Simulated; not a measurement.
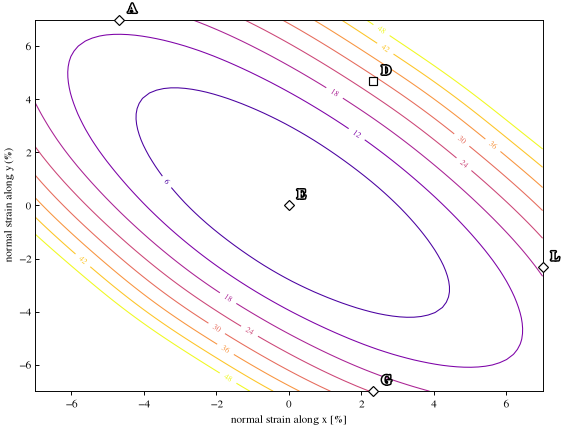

Ti (Fm-3m, No. 225; 1 atom in the cell). The energy is mapped over two homogeneous strains (x, y and z along the cube axes). First axis: normal strain along x. Second axis: normal strain along y. Nothing is relaxed (symmetry fixes all fractional coordinates). The scan uses a 7 × 7 grid; 28 points were computed and 21 follow by symmetry. Points are written as (first, second). All energies are given in meV/atom relative to the lowest grid point. Method: DFT PBE, scalar-relativistic, plane waves, PAW. Settings: cutoff 520 eV, k-mesh 18×18×18, gaussian smearing 0.15 eV, no spin polarisation.

Drawn: contour lines labelled in meV/atom (none above 48), lettered points. Between grid points the surface is interpolated.

What kind of point is each of D, E: minimum, saddle, maximum or slope?

Answer. D: on a slope; E: minimum. (In these two coordinates alone; a stationary point may lie a little off the grid point.)

Which space group has the cell at each letter?

Answer. A: Fmmm; D: Fmmm; E: Fm-3m; G: Fmmm; L: Fmmm.

Rank the lettered points by energy, lowest first.

Answer. E (0 meV/atom), A (14 meV/atom), L (19 meV/atom), G (23 meV/atom), D (28 meV/atom).

PAW datasets: the set soft_1.

The run behind this needed 7.8 min of wall time on one thread of Arm Neoverse N1. Launch command: `dft run input.yaml --threads 1 --pin off --max-ram 2048MiB --backend cpu --events-out ev --progress --plain --runs-dir out`. The host was shared, and the program was a development build.
